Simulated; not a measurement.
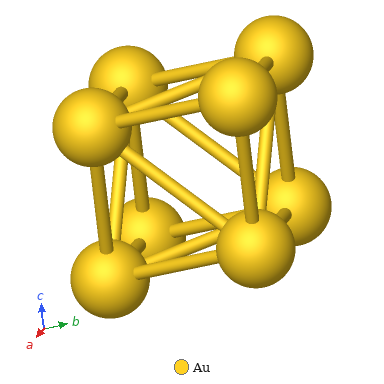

System: Au, space group Fm-3m (No. 225). The picture shows the cell.

The given structure:
```
CELL_PARAMETERS angstrom
0.00000 2.07904 2.07904
2.07904 0.00000 2.07904
2.07904 2.07904 0.00000
ATOMIC_POSITIONS crystal
Au 0.00000 0.00000 0.00000
```

Method: deformation of a crystal at fixed volume, lengths along the axis scaled against those across it, fractional coordinates fixed, by plane-wave density functional theory with PAW datasets, free energies less that of the undisturbed cell, pressure positive in compression; scalar-relativistic. Level: PBE, no spin polarisation.

wave cutoff 420 eV; k mesh 28×28×28; occupations Gaussian; smearing width 0.15 eV; k shift (0, 0, 0) (mesh steps); start relaxed; path tetragonal; axis direction (0, 0, 1) (Cartesian unit vector).

Predict the energy change and pressure against relative axial ratio. The relative axial ratio takes the values 0.707, 0.780, 0.850, 1.000, 1.200, 1.414.

The energy change is 20 meV/atom at relative axial ratio 0.707 and 281 meV/atom at 1.414; the lowest computed point is at relative axial ratio 1.000 (0 meV/atom). The pressure goes from 0.4 GPa at relative axial ratio 0.707 to 12.4 GPa at 1.414, not monotonically, with a low of −0.1 GPa at 1.000.

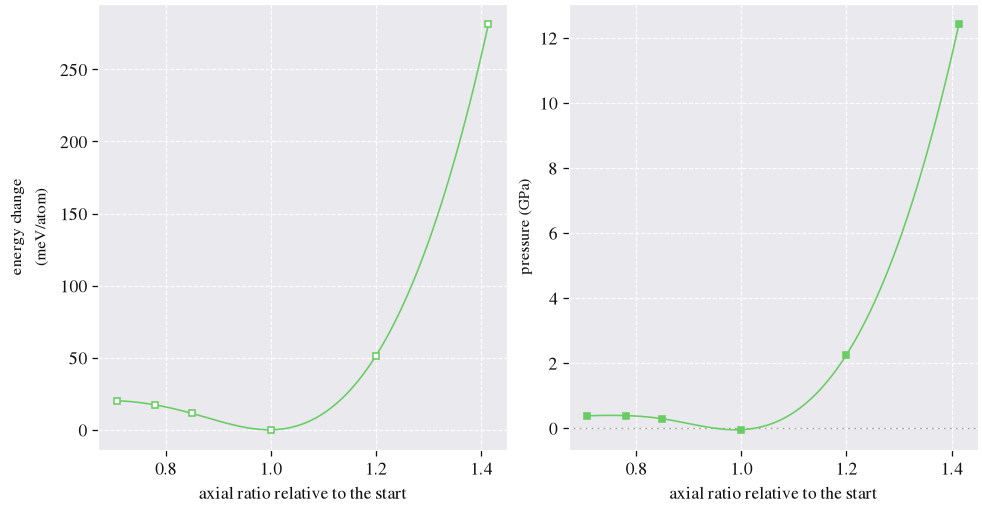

Cost: 6 of the runs behind this (PBE single point) took 15 to 49 s of wall time each (median 45 s), on one thread of Intel Xeon at 2.5 GHz (Skylake/Cascade Lake). Launch command: `dft run input.yaml --threads 1 --pin off --max-ram 2560MiB --backend cpu --events-out ev --progress --plain --runs-dir out`. The hosts were shared, and the program was a development build.
